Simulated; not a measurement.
```
CELL_PARAMETERS angstrom
4.82652 4.82837 6.47633
4.82652 -4.82837 -6.47633
-4.82652 4.82837 -6.47633
ATOMIC_POSITIONS crystal
Co 0.50000 0.87500 0.87500
Sn 0.50000 0.62811 0.62811
Sn 0.50000 0.37500 0.37500
Sn 0.50000 0.12189 0.12189
Sn 0.00000 0.37500 0.87500
Sn 0.00000 0.12500 0.62500
Sn 0.00000 0.87500 0.37500
Sn 0.00000 0.62500 0.12500
Sn 0.00390 0.75072 0.75072
Sn 0.00390 0.50318 0.50318
Sn 0.99610 0.24682 0.24682
Sn 0.99610 0.99928 0.99928
Sn 0.50000 0.24410 0.75514
Sn 0.50000 0.99485 0.50590
Sn 0.50000 0.75515 0.24410
Sn 0.50000 0.50590 0.99486
O 0.31580 0.89908 0.89913
O 0.31580 0.66668 0.66673
O 0.30645 0.40372 0.40377
O 0.30645 0.15269 0.15273
O 0.80675 0.40066 0.90607
O 0.80675 0.15068 0.65609
O 0.80675 0.90603 0.40070
O 0.80675 0.65605 0.15072
O 0.49997 0.01647 0.73349
O 0.49995 0.77622 0.46938
O 0.49996 0.53365 0.21631
O 0.49995 0.28057 0.97373
O 0.99449 0.52502 0.71947
O 0.99997 0.27897 0.47100
O 0.00539 0.03047 0.22492
O 0.99997 0.77896 0.97100
O 0.50003 0.73353 0.01651
O 0.50005 0.46943 0.77627
O 0.50004 0.21635 0.53369
O 0.50005 0.97378 0.28062
O 0.00551 0.22498 0.03053
O 0.00003 0.97104 0.77900
O 0.99461 0.71953 0.52508
O 0.00003 0.47103 0.27900
O 0.68420 0.08332 0.08327
O 0.68420 0.85092 0.85087
O 0.69355 0.59731 0.59727
O 0.69355 0.34628 0.34623
O 0.19325 0.59932 0.09391
O 0.19325 0.34934 0.84393
O 0.19325 0.09395 0.59928
O 0.19325 0.84397 0.34930
```

Spin-polarised.

Theory: DFT PBE, scalar-relativistic, plane waves, PAW.

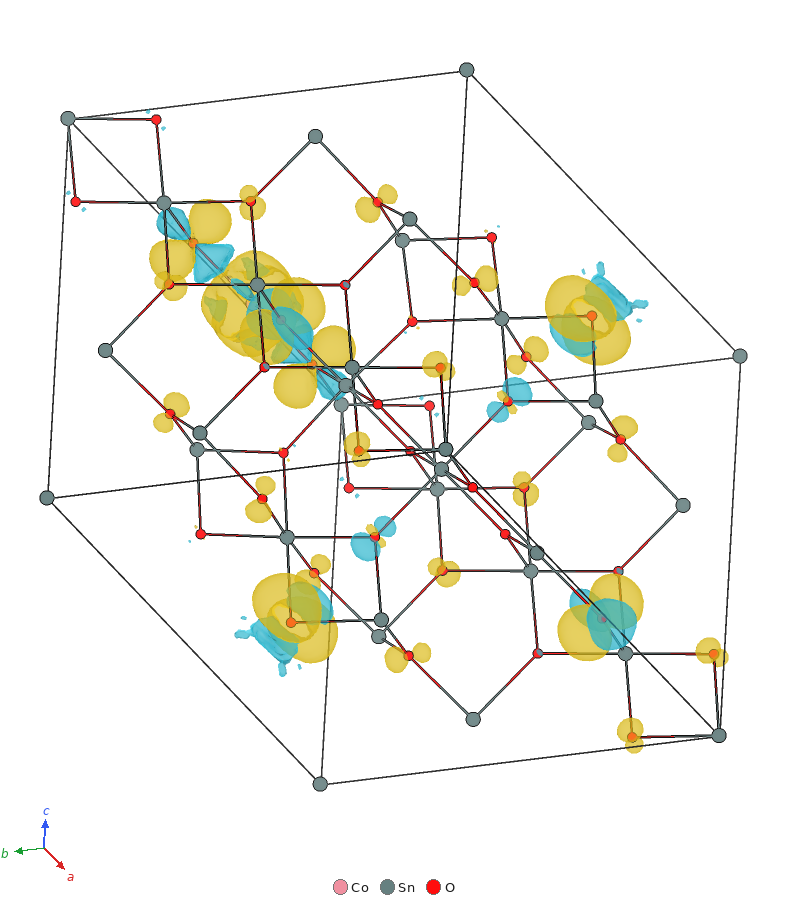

CoSn15O32 (cell with a defect). Isosurfaces of the magnetisation density (up minus down) at +0.003 (yellow) and −0.003 e/Å³ (cyan), seen at an oblique angle. Sticks mark near contacts.

In a PAW calculation such maps are meaningful between the atoms, not at the nuclei.

Where is the spin, and how is it ordered?

Answer. The largest spin moments sit on Co: +0.7 μB in one cell of 48 atoms, with smaller moments on other sites: O (up to +0.06 μB): a single local moment. The cell of the calculation (48 atoms) carries 1.0 μB of net spin moment.

A run of the PBE relaxation behind this (48 atoms in its input) took 6.5 min of wall time on 4 threads of Arm Neoverse V1, with a peak memory of 3.6 GiB. The command was `dft run input.yaml --threads 4 --pin off --max-ram 6144MiB --backend cpu --events-out ev --progress --plain --runs-dir out`. The host was shared with other jobs. The program was a development build.
